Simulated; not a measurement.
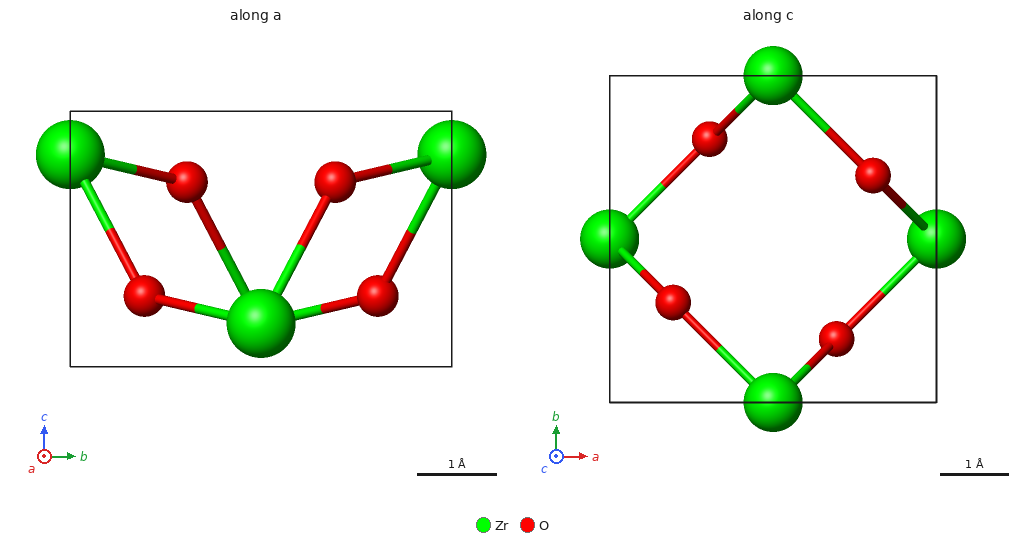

Ball-and-stick representation of a periodic structure, projected along the a axis and along the c axis. The wireframe shows the conventional unit cell.

ZrO2, space group P-42_1m (No. 113), a = 4.87 Å, b = 4.87 Å, c = 3.26 Å, α = 90.00°, β = 90.00°, γ = 90.00°.

Level of theory and settings: DFT r2SCAN, scalar-relativistic, plane waves, PAW, plane-wave cutoff 500 eV, a 6×6×8 mesh of k-points, Gaussian smearing of 0.05 eV, no spin polarisation.

Is it a metal or an insulator at this level of theory?

Answer. An insulator at this level, with a gap of 4.43 eV on the k-mesh (the true edges may lie between mesh points, so the gap can be somewhat smaller).

What is the pressure at this volume?

Answer. The computed pressure is 2.5 GPa (compressed: it would expand). The stress isn't hydrostatic: its largest component is 3.7 GPa in size.

It derives from a structure listed in the Materials Project. The cell was then strained or its atoms displaced on purpose. It went into a calculation with the program.

At this level of theory the run's own cell isn't at rest (forces up to 1.8 eV/Å), so its distances can differ from those at equilibrium, the more so the softer the solid.

Cost: the r2SCAN single point behind this (6 atoms in its input) took 11 s of wall time on 2 threads of AMD EPYC 7R32 (Zen 2), with a peak memory of 0.55 GiB. Launch command: `dft run input.yaml --threads 2 --pin off --max-ram 5120MiB --backend cpu --events-out ev --progress --plain --runs-dir out`. The host was shared, so the time is rough. The program was a development build.
